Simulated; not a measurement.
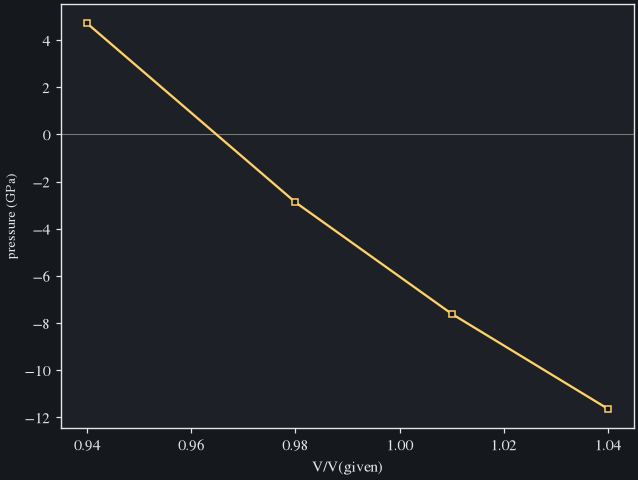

Plotted: pressure against V/V(given).

Computed with an electronic-structure code: periodic Kohn-Sham DFT of a crystal at fixed atoms, scaled to the stated factor times the given cell; pressure positive in compression, energy less spherical unpolarised free atoms. Level: PBEsol.

> For which of these solids was it computed?
A. NaCl, Pm-3m (No. 221), 11.7 Å³/atom
B. Hf, P6_3/mmc (No. 194), 22.4 Å³/atom
C. ZrRh, Pm-3m (No. 221), 17.9 Å³/atom

C, ZrRh: pressure from −11.6 GPa to 4.7 GPa. The others give: NaCl, pressure from 50.5 GPa to 76.1 GPa; Hf, pressure from −7.4 GPa to 3.3 GPa.

For Hf, limits of the calculation: field gradient without spin-orbit coupling on heavy atoms; no gap: field gradients move with the k mesh; no spin-orbit coupling on heavy atoms; the atomic fractions, and in a volume scan the shape, are frozen while scaling, which makes layered, chain and framework solids too stiff.

For NaCl, limits of the calculation: the volumes run don't bracket the minimum of the energy, so any equilibrium value is extrapolated.

For ZrRh, limits of the calculation: PAW files made with PBE.

Time and hardware: 15 timed runs behind this (inputs of 2 atoms) took 3.1 to 26 s of wall time each (median 5.7 s), on one thread of Intel Xeon Platinum 8488C (Sapphire Rapids). Launch command: `dft run input.yaml --threads 1 --pin off --max-ram 3072MiB --backend cpu --events-out ev --progress --plain --runs-dir out`. The hosts were shared, and the program was a development build.
